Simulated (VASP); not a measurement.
ZrO2: dielectric calculation

- system: ZrO2 (6 atoms in the cell)
- method: Kohn-Sham DFT of a periodic cell, LDA, VASP PAW LDA potentials, recommended, no spin polarisation (VASP 6.6.1)

The structure derives from an entry of the Crystallography Open Database. It belongs to a series of runs on one base structure; here: grid = ENCUT=350 k=7x7x5 EDIFF=1e-08 PREC=Accurate LREAL=False SIGMA=0.01.

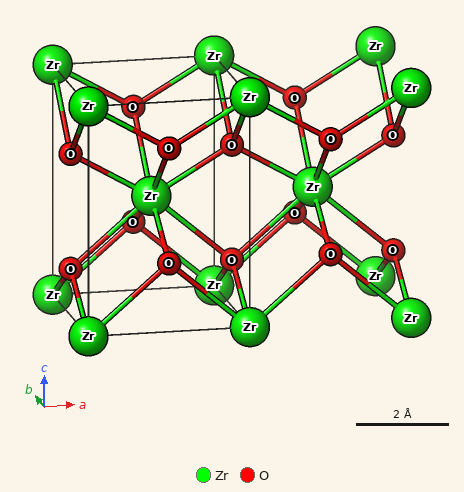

**Figure 1.** The structure as given in the input (ball-and-stick view of the cell of the calculation, repeated 2 × 1 × 1, seen slightly off an axis). Near neighbours in the crystal (not all of them lie inside the picture): Zr has 8 O at 2.08 to 2.37 Å; O has 4 Zr at 2.08 to 2.37 Å.

## INCAR
```
ALGO     = Normal         # electronic algorithm
EDIFF    = 1E-8           # SCF threshold, eV
ENCUT    = 350            # plane-wave cutoff, eV
GGA      = CA             # functional
ISIF     = 2              # what is computed and relaxed
ISMEAR   = 0              # smearing method
LASPH    = True           # aspherical terms in the spheres
LCHARG   = False          # write CHGCAR
LEPSILON = True           # dielectric tensor by DFPT
LREAL    = False          # projectors in reciprocal space
LWAVE    = False          # write WAVECAR
NELM     = 100            # most SCF steps
PREC     = Accurate       # precision mode
SIGMA    = 0.01           # smearing width, eV
```

## KPOINTS
```
k-points
0
Gamma
  7 7 5
```

## POSCAR
```
ZrO2
1.0
    3.5961000000      0.0000000000      0.0000000000
    0.0000000000      3.5961000000      0.0000000000
    0.0000000000      0.0000000000      5.1770000000
Zr O
2 4
Direct
    0.5000000000      0.5000000000      0.5000000000
    0.0000000000      0.0000000000      0.0000000000
    0.5000000000      0.0000000000      0.7970000000
    0.5000000000      0.0000000000      0.2970000000
    0.0000000000      0.5000000000      0.7030000000
    0.0000000000      0.5000000000      0.2030000000
```

Hardware: 1 thread of Intel Xeon (Granite Rapids), 192 GiB of memory available, shared host.

Launched with:
```bash
cat potpaw_LDA.64/Zr_sv/POTCAR potpaw_LDA.64/O/POTCAR > POTCAR
mpirun -np 1 vasp_std > vasp.out
```

## OSZICAR
```
N       E                     dE             d eps       ncg     rms          rms(c)
DAV:   1     0.346615364470E+03    0.34662E+03   -0.22405E+04  1680   0.130E+03
DAV:   2    -0.526035744062E+02   -0.39922E+03   -0.38850E+03  2296   0.394E+02
DAV:   3    -0.734112835030E+02   -0.20808E+02   -0.20752E+02  2432   0.866E+01
DAV:   4    -0.743714861513E+02   -0.96020E+00   -0.95964E+00  2376   0.153E+01
DAV:   5    -0.743869047212E+02   -0.15419E-01   -0.15417E-01  2136   0.208E+00    0.366E+01
DAV:   6    -0.631766992676E+02    0.11210E+02   -0.61145E+01  1960   0.494E+01    0.163E+01
DAV:   7    -0.630696035369E+02    0.10710E+00   -0.41790E+00  2340   0.120E+01    0.839E+00
DAV:   8    -0.629723323872E+02    0.97271E-01   -0.32618E-01  1896   0.420E+00    0.974E-01
DAV:   9    -0.629689833772E+02    0.33490E-02   -0.53455E-02  2084   0.118E+00    0.426E-01
DAV:  10    -0.629683543125E+02    0.62906E-03   -0.15810E-02  1956   0.926E-01    0.216E-01
[... 243 further cycles ...]
RMM:  11    -0.805135261761E+00    0.38074E-04   -0.15625E-04  4017   0.108E-02    0.280E-03
RMM:  12    -0.805151490599E+00   -0.16229E-04   -0.59365E-05  3909   0.598E-03    0.166E-03
RMM:  13    -0.805167409709E+00   -0.15919E-04   -0.49363E-05  3897   0.370E-03    0.572E-04
RMM:  14    -0.805166552624E+00    0.85709E-06   -0.26254E-05  4116   0.208E-03    0.678E-04
RMM:  15    -0.805173281310E+00   -0.67287E-05   -0.19128E-05  3686   0.134E-03    0.160E-04
RMM:  16    -0.805175102517E+00   -0.18212E-05   -0.71348E-06  4000   0.802E-04    0.440E-05
RMM:  17    -0.805175358603E+00   -0.25609E-06   -0.90877E-06  3476   0.470E-04    0.101E-04
RMM:  18    -0.805176616308E+00   -0.12577E-05   -0.53870E-06  3105   0.343E-04    0.169E-05
RMM:  19    -0.805176774604E+00   -0.15830E-06   -0.39449E-06  2420   0.220E-04    0.119E-05
RMM:  20    -0.805176915285E+00   -0.14068E-06   -0.24101E-06  1985   0.164E-04    0.537E-06
```

## Parts of OUTCAR
```
EDIFF = 1E-8
   ENCUT = 350
   GGA = CA
   ISIF = 2
   ISMEAR = 0
   LASPH = True
   LEPSILON = True
   LREAL = False
   NELM = 100
   PREC = Accurate

 Found     30 irreducible k-points:

 Following reciprocal coordinates:
            Coordinates               Weight
  0.000000  0.000000  0.000000      1.000000
  0.142857  0.000000  0.000000      4.000000
  0.285714  0.000000  0.000000      4.000000
  0.428571  0.000000  0.000000      4.000000
  0.142857  0.142857  0.000000      4.000000
  0.285714  0.142857  0.000000      8.000000
   k-points           NKPTS =     30   k-points in BZ     NKDIM =     30   number of bands    NBANDS=     28
   number of dos      NEDOS =    301   number of ions     NIONS =      6
   total plane-waves  NPLWV =  18432
   dimension x,y,z NGX =    24 NGY =   24 NGZ =   32
   dimension x,y,z NGXF=    48 NGYF=   48 NGZF=   64
   ions per type =               2   4
   NGX,Y,Z   is equivalent  to a cutoff of  11.10, 11.10, 10.28 a.u.
   NGXF,Y,Z  is equivalent  to a cutoff of  22.19, 22.19, 20.55 a.u.
 SYSTEM =  unknown system
   PREC   = accura    normal or accurate (medium, high low for compatibility)
   ISTART =      0    job   : 0-new  1-cont  2-samecut
   ICHARG =      2    charge: 1-file 2-atom 10-const
   ISPIN  =      1    spin polarized calculation?
   LNONCOLLINEAR =      F non collinear calculations
   LSORBIT =      F    spin-orbit coupling
   LASPH  =      T    aspherical Exc in radial PAW
   ENCUT  =  350.0 eV  25.72 Ry    5.07 a.u.   5.49  5.49  7.90*2*pi/ulx,y,z
   NELM   =    100;   NELMIN=  2; NELMDL= -5     # of ELM steps
   EDIFF  = 0.1E-07   stopping-criterion for ELM
   LREAL  =      F    real-space projection
   EDIFFG = 0.1E-06   stopping-criterion for IOM
   NSW    =      0    number of steps for IOM
   IBRION =     -1    ionic relax: 0-MD 1-quasi-New 2-CG
   NFREE  =      0    steps in history (QN), initial steepest desc. (CG)
   ISIF   =      2    stress and relaxation
   ISYM   =      2    0-nonsym 1-usesym 2-fastsym
   POTIM  = 0.5000    time-step for ionic-motion
   TEBEG  =    0.0;   TEEND  =   0.0 temperature during run
   PSTRESS=    0.0 pullay stress
   NELECT =      48.0000    total number of electrons
   NUPDOWN=      -1.0000    fix difference up-down
   EMIN   =  10.00;   EMAX   =-10.00  energy-range for DOS
   EFERMI =   0.00;   METHOD = LEGACY
   ISMEAR =     0;   SIGMA  =   0.01  broadening in eV -4-tet -1-fermi 0-gaus
   EFERMI_NEDOS =   21; number of points for ismear=-14 and -15
   IALGO  =     38    algorithm
   IMIX   =      4    mixing-type and parameters
     AMIX     =   0.40;   BMIX     =  1.00
     AMIX_MAG =   1.60;   BMIX_MAG =  1.00
  volume/ion in A,a.u.               =      11.16        75.30
  Fermi-wavevector in a.u.,A,eV,Ry     =   1.465237  2.768897 29.210631  2.146921
  Thomas-Fermi vector in A             =   2.581118
   LORBIT       =      0    0 simple, 1 ext, 2 COOP (PROOUT), +10 PAW based schemes
   GGA     = CA    functional components
   LHFCALC =     F    Hartree Fock is set to
   AEXX    =    0.0000 exact exchange contribution
   IVDW    =     0    specifies the selected vdW correction
   LEPSILON=     T    determine dielectric tensor
   LRPA    =     F    only Hartree local field effects (RPA)
 non-spin polarized calculation
 Gauss-broadening in eV      SIGMA  =   0.01
  energy-cutoff  :      350.00
  volume of cell :       66.95
 maximum number of plane-waves:      1020
 NGX is ok and might be reduce to    24
   NGX = 11   NGY = 11   NGZ = 15

--------------------------------------- Ionic step        1  -------------------------------------------

 number of electron      47.9999971 magnetization

 E-fermi :   6.3226     XC(G=0): -12.1859     alpha+bet :-15.4904

 val. band max:        6.1654768553   @ k =   0.2857   0.1429   0.0000
 cond. band min:      10.0713292271   @ k =   0.0000   0.0000   0.0000
 fundamental gap:      3.9058523718
 Fermi energy:         6.3225943121

 k-point     1 :       0.0000    0.0000    0.0000
  band No.  band energies     occupation
      1     -40.9044      2.00000
      2     -40.8461      2.00000
      3     -19.6570      2.00000
      4     -19.1032      2.00000
      5     -19.1032      2.00000
      6     -18.9670      2.00000
      7     -18.9422      2.00000
      8     -18.9422      2.00000
      9     -11.1759      2.00000
     10      -9.9070      2.00000
     11      -9.1968      2.00000
     12      -8.8717      2.00000
     13       1.0469      2.00000
     14       1.4166      2.00000
     15       1.5618      2.00000
     16       1.5618      2.00000
     17       3.6492      2.00000
     18       3.6492      2.00000
     19       4.8695      2.00000
     20       4.8695      2.00000
     21       5.5845      2.00000
     22       6.0335      2.00000
     23       6.0335      2.00000
     24       6.0770      2.00000
     25      10.0713      0.00000
     26      10.5658      0.00000
     27      11.2076      0.00000
     28      11.3668      0.00000

 k-point     2 :       0.1429    0.0000    0.0000
  band No.  band energies     occupation
      1     -40.8982      2.00000
      2     -40.8456      2.00000
      3     -19.6108      2.00000
      4     -19.1904      2.00000
      5     -19.0920      2.00000
      6     -19.0429      2.00000
      7     -18.9790      2.00000
      8     -18.9463      2.00000
      9     -10.9816      2.00000
     10      -9.8234      2.00000
     11      -9.2362      2.00000
     12      -8.9588      2.00000
     13       1.0320      2.00000
     14       1.5111      2.00000
     15       1.6987      2.00000
     16       2.1277      2.00000
     17       3.4054      2.00000
     18       3.6437      2.00000
     19       4.6754      2.00000
     20       4.8055      2.00000
     21       5.5052      2.00000
     22       5.6385      2.00000
     23       5.9663      2.00000
     24       6.0989      2.00000
     25      10.4256      0.00000
     26      10.7038      0.00000
     27      11.1100      0.00000
     28      11.3867      0.00000

 k-point     3 :       0.2857    0.0000    0.0000
  band No.  band energies     occupation
      1     -40.8827      2.00000
      2     -40.8462      2.00000
      3     -19.4915      2.00000
      4     -19.3651      2.00000
      5     -19.2574      2.00000
      6     -19.0618      2.00000
      7     -19.0361      2.00000
      8     -18.9607      2.00000
      9     -10.5140      2.00000
     10      -9.7031      2.00000
     11      -9.3205      2.00000
     12      -9.1379      2.00000
     13       1.3902      2.00000
     14       1.7031      2.00000
     15       2.0950      2.00000
     16       2.9024      2.00000
     17       3.2645      2.00000
     18       3.6719      2.00000
     19       4.1533      2.00000
     20       4.4048      2.00000
     21       4.8782      2.00000
     22       5.4149      2.00000
     23       5.9188      2.00000
     24       6.1482      2.00000
     25      10.7331      0.00000
     26      10.8280      0.00000
     27      11.0334      0.00000
     28      11.4419      0.00000

 k-point     4 :       0.4286    0.0000    0.0000
  band No.  band energies     occupation
      1     -40.8650      2.00000
      2     -40.8520      2.00000
      3     -19.4853      2.00000
      4     -19.4647      2.00000
      5     -19.2957      2.00000
      6     -19.1475      2.00000
      7     -19.0228      2.00000
      8     -18.9867      2.00000
      9     -10.0429      2.00000
     10      -9.7648      2.00000
     11      -9.3462      2.00000
     12      -9.2697      2.00000
     13       1.7909      2.00000
     14       1.8251      2.00000
     15       2.7003      2.00000
     16       3.0810      2.00000
     17       3.4375      2.00000
     18       3.7817      2.00000
     19       3.8376      2.00000
     20       4.2322      2.00000
     21       4.2562      2.00000
     22       5.0614      2.00000
     23       5.9786      2.00000
     24       6.1078      2.00000
     25      10.5351      0.00000
     26      10.5596      0.00000
     27      11.4058      0.00000
     28      11.4890      0.00000

 k-point     5 :       0.1429    0.1429    0.0000
  band No.  band energies     occupation
      1     -40.8923      2.00000
      2     -40.8449      2.00000
      3     -19.5668      2.00000
      4     -19.2324      2.00000
      5     -19.1248      2.00000
      6     -19.1067      2.00000
      7     -18.9882      2.00000
      8     -18.9845      2.00000
      9     -10.7863      2.00000
     10      -9.7288      2.00000
     11      -9.2827      2.00000
     12      -9.0451      2.00000
     13       1.1289      2.00000
     14       1.6240      2.00000
     15       1.8129      2.00000
     16       2.5702      2.00000
     17       3.0112      2.00000
     18       3.8158      2.00000
     19       4.2395      2.00000
     20       4.6691      2.00000
     21       5.2377      2.00000
     22       5.8158      2.00000
     23       6.0287      2.00000
     24       6.1485      2.00000
     25      10.6158      0.00000
     26      10.8620      0.00000
     27      11.0928      0.00000
     28      11.3721      0.00000

 k-point     6 :       0.2857    0.1429    0.0000
  band No.  band energies     occupation
      1     -40.8776      2.00000
      2     -40.8447      2.00000
      3     -19.4549      2.00000
      4     -19.3900      2.00000
      5     -19.2998      2.00000
      6     -19.1168      2.00000
      7     -19.0319      2.00000
      8     -19.0110      2.00000
      9     -10.3274      2.00000
     10      -9.5816      2.00000
     11      -9.3770      2.00000
     12      -9.2243      2.00000
     13       1.5518      2.00000
     14       1.8558      2.00000
     15       2.1740      2.00000
     16       2.4446      2.00000
     17       3.3967      2.00000
     18       3.5548      2.00000
     19       3.9940      2.00000
     20       4.2228      2.00000
     21       5.1855      2.00000
     22       5.6947      2.00000
     23       5.9362      2.00000
     24       6.1655      2.00000
     25      10.8516      0.00000
     26      10.9473      0.00000
     27      11.1369      0.00000
     28      11.3558      0.00000

 [... further k-points ...]

  FORCE on cell =-STRESS in cart. coord.  units (eV):
  Direction    XX          YY          ZZ          XY          YZ          ZX
  --------------------------------------------------------------------------------------
  -------------------------------------------------------------------------------------
  Total      -10.4597817    -10.4597817    -10.1577044      0.0000000      0.0000000     -0.0000000
  in kB     -250.3176758   -250.3176758   -243.0885312      0.0000000      0.0000000     -0.0000000
  external PRESSURE =    -247.9079609 kB  Pullay stress =       0.0000000 kB

 VOLUME and BASIS-vectors are now :
 -----------------------------------------------------------------------------
  energy-cutoff  :      350.00
  volume of cell :       66.95
      direct lattice vectors                 reciprocal lattice vectors
     3.596100000  0.000000000  0.000000000     0.278079030  0.000000000  0.000000000
     0.000000000  3.596100000  0.000000000     0.000000000  0.278079030  0.000000000
     0.000000000  0.000000000  5.177000000     0.000000000  0.000000000  0.193162063

 POSITION                                       TOTAL-FORCE (eV/Angst)
 -----------------------------------------------------------------------------------
      1.79805      1.79805      2.58850        -0.000000      0.000000      0.000000
      0.00000      0.00000      0.00000        -0.000000     -0.000000      0.000000
      1.79805      0.00000      4.12607         0.000000      0.000000      0.086018
      1.79805      0.00000      1.53757         0.000000     -0.000000      0.086018
      0.00000      1.79805      3.63943        -0.000000     -0.000000     -0.086018
      0.00000      1.79805      1.05093        -0.000000     -0.000000     -0.086018
 -----------------------------------------------------------------------------------
    total drift:                                0.000000      0.000000     -0.000000

  FREE ENERGIE OF THE ION-ELECTRON SYSTEM (eV)
  ---------------------------------------------------
  free  energy   TOTEN  =       -62.9681845004 eV

  energy  without entropy=      -62.9681845004  energy(sigma->0) =      -62.96818450

 HEAD OF MICROSCOPIC STATIC DIELECTRIC TENSOR (INDEPENDENT PARTICLE, excluding Hartree and local field effects)
 ------------------------------------------------------
           5.975170     0.000000     0.000000
           0.000000     5.975170     0.000000
           0.000000     0.000000     5.425149
 ------------------------------------------------------

 Free energy of the ion-electron system (eV)
  ---------------------------------------------------
  ---------------------------------------------------
  free energy    TOTEN  =        -0.91874795 eV

  energy without entropy =       -0.91874795

------------------------ aborting loop because EDIFF is reached ----------------------------------------

--------------------------------------- Ionic step        2  -------------------------------------------

------------------------ aborting loop because EDIFF is reached ----------------------------------------

--------------------------------------- Ionic step        3  -------------------------------------------

 Free energy of the ion-electron system (eV)
  ---------------------------------------------------
  ---------------------------------------------------
  free energy    TOTEN  =        -0.80517692 eV

  energy without entropy =       -0.80517692

------------------------ aborting loop because EDIFF is reached ----------------------------------------

 PIEZOELECTRIC TENSOR FIELD DIRECTION 3  (e Angst)
 -----------------------------------------------------------------------------
     0.00089  0.00000  0.00000           ( -0.00001  0.00000  0.00000)
     0.00000  0.00089  0.00000           (  0.00000 -0.00001  0.00000)
     0.00000  0.00000 -0.00043           (  0.00000  0.00000 -0.00008)

 PIEZOELECTRIC TENSOR FIELD DIRECTION 3  (C/m^2)
 -----------------------------------------------------------------------------
     0.00021  0.00000  0.00000
     0.00000  0.00021  0.00000
     0.00000  0.00000 -0.00010

 MACROSCOPIC STATIC DIELECTRIC TENSOR (including local field effects in DFT)
 ------------------------------------------------------
           5.767799     0.000000    -0.000000
           0.000000     5.767799     0.000000
           0.000000     0.000000     5.172074
 ------------------------------------------------------

 PIEZOELECTRIC TENSOR (including local field effects)  for field in x, y, z        (e  Angst)
          XX          YY          ZZ          XY          YZ          ZX
  --------------------------------------------------------------------------------
  x     0.00000     0.00000     0.00000     0.00000     0.00000     0.00000
  y     0.00000     0.00000    -0.00000     0.00000     0.00000     0.00000
  z     0.00000     0.00000     0.00000     0.00000     0.00000     0.00000

 PIEZOELECTRIC TENSOR (including local field effects)  for field in x, y, z        (C/m^2)
          XX          YY          ZZ          XY          YZ          ZX
  --------------------------------------------------------------------------------
  x     0.00000     0.00000     0.00000     0.00000     0.00000     0.00000
  y     0.00000     0.00000    -0.00000     0.00000     0.00000     0.00000
  z     0.00000     0.00000     0.00000     0.00000     0.00000     0.00000

 BORN EFFECTIVE CHARGES (including local field effects) (in |e|, cummulative output)
 ---------------------------------------------------------------------------------
 ion    1
    1     5.73327     0.00000     0.00000
    2     0.00000     5.73327     0.00000
    3     0.00000     0.00000     4.96368
 ion    2
    1     5.73327     0.00000     0.00000
    2     0.00000     5.73327     0.00000
    3     0.00000     0.00000     4.96368
 ion    3
    1    -3.60443     0.00000     0.00000
    2     0.00000    -2.12884     0.00000
    3     0.00000     0.00000    -2.48184
 ion    4
    1    -2.12884     0.00000    -0.00000
    2     0.00000    -3.60443     0.00000
    3     0.00000     0.00000    -2.48184
 ion    5
    1    -3.60443     0.00000     0.00000
    2     0.00000    -2.12884     0.00000
    3     0.00000     0.00000    -2.48184
 ion    6
    1    -2.12884     0.00000    -0.00000
    2     0.00000    -3.60443     0.00000
    3     0.00000     0.00000    -2.48184
```

## CONTCAR
```
ZrO2
   1.00000000000000
     3.5960999999999999    0.0000000000000000    0.0000000000000000
     0.0000000000000000    3.5960999999999999    0.0000000000000000
     0.0000000000000000    0.0000000000000000    5.1769999999999996
  Zr              O
     2     4
Direct
     0.5000000000000000    0.5000000000000000    0.5000000000000000
     0.0000000000000000    0.0000000000000000    0.0000000000000000
     0.5000000000000000    0.0000000000000000    0.7969999999999970
     0.5000000000000000    0.0000000000000000    0.2969999999999970
     0.0000000000000000    0.5000000000000000    0.7030000000000030
     0.0000000000000000    0.5000000000000000    0.2030000000000030

  0.00000000E+00  0.00000000E+00  0.00000000E+00
  0.00000000E+00  0.00000000E+00  0.00000000E+00
  0.00000000E+00  0.00000000E+00  0.00000000E+00
  0.00000000E+00  0.00000000E+00  0.00000000E+00
  0.00000000E+00  0.00000000E+00  0.00000000E+00
  0.00000000E+00  0.00000000E+00  0.00000000E+00
```

## Results in brief

- outcome: converged
- space group (tolerance 0.01 Å): P4₂/nmc (137)
- electrons treated: 48
- Fermi energy of the self-consistent step: 6.323 eV
- gap on the k-point mesh: 3.91 eV
- ε∞ (xx, yy, zz): 5.77, 5.77, 5.17
- wall time: 3.8 min
- peak memory: 0.24 GiB

## Notes

Settings chosen away from the usual ones: grid = ENCUT=350 k=7x7x5 EDIFF=1e-08 PREC=Accurate LREAL=False SIGMA=0.01. The settings depart from the standard set-up of this series, which can bear on the numbers.
